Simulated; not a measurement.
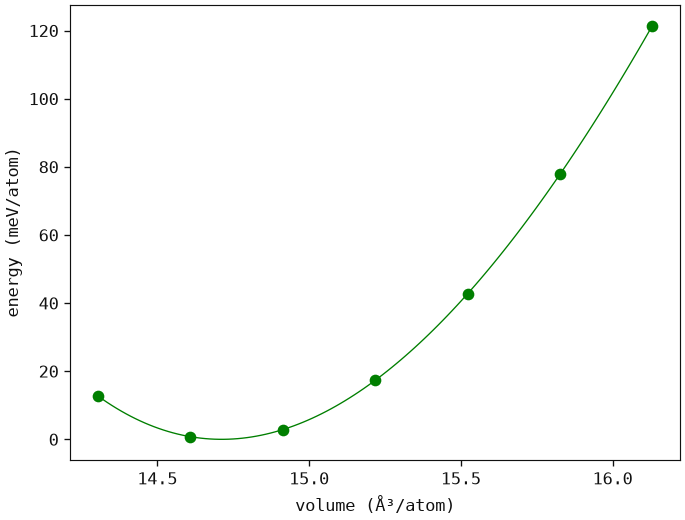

Plotted: energy against volume for Pt₂W, space group Immm (No. 71).

Structure:
```
CELL_PARAMETERS angstrom
-1.38637 1.98220 4.15326
1.38637 -1.98220 4.15326
1.38637 1.98220 -4.15326
ATOMIC_POSITIONS crystal
Pt 0.33678 0.33678 0.00000
Pt 0.66322 0.66322 0.00000
W 0.00000 0.00000 0.00000
```

How it was computed, with an electronic-structure code: plane-wave DFT, no spin polarisation; energies at scaled volumes of the given cell, shape and fractions fixed, counted from the fit's minimum, third-order Birch-Murnaghan fit. Level: LDA.

| setting | value |
| --- | --- |
| k mesh | 12×12×12 |
| occupations | Fermi–Dirac |
| smearing width | 0.05 eV |
| potentials | built-in PAW |
| wave cutoff | 420 eV |
| density cutoff | 1680 eV |

This calculation gives: equilibrium volume 14.71 Å³/atom and bulk modulus 341 GPa.

Now the level changes from LDA to r2SCAN. The second calculation uses wave cutoff 500.0 eV. What happens?

The equilibrium volume rises from 14.71 to 15.17 Å³/atom (+3.1 %) and the bulk modulus falls from 341 to 316 GPa (−7.3 %).

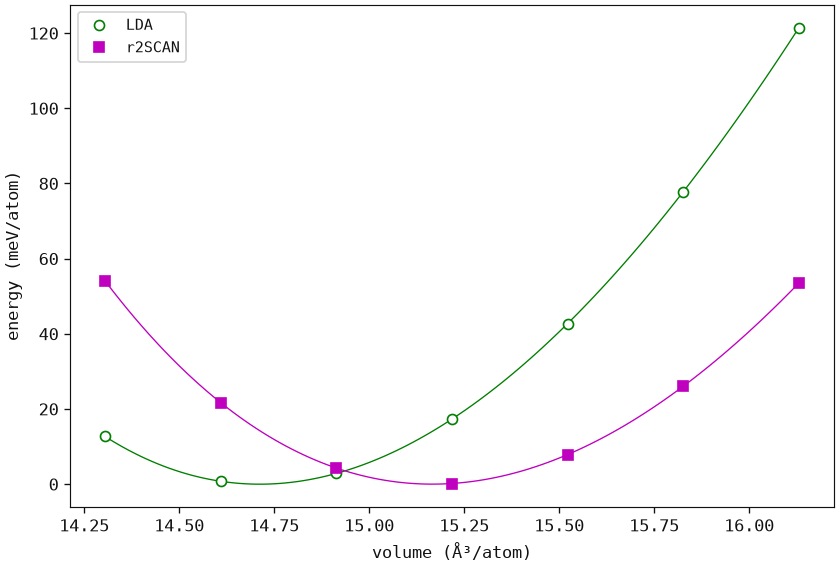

The two results together.

For both, limits of the calculation: spin-orbit coupling left out, heavy elements; the atomic fractions, and in a volume scan the shape, are frozen while scaling, which makes layered, chain and framework solids too stiff.

V0 and the bulk modulus come from third-order Birch–Murnaghan fits.

Wall times with 3 atoms in the input: LDA single point (7 runs), 12 to 22 s each; r2SCAN single point (7 runs), 35 to 57 s each; LDA equation of state, 1.8 min; r2SCAN equation of state, 4.6 min. They ran on 2 threads of Arm Neoverse N1. The times give a sense of scale, and aren't a controlled comparison. The hosts were shared with other jobs. The program was a development build.
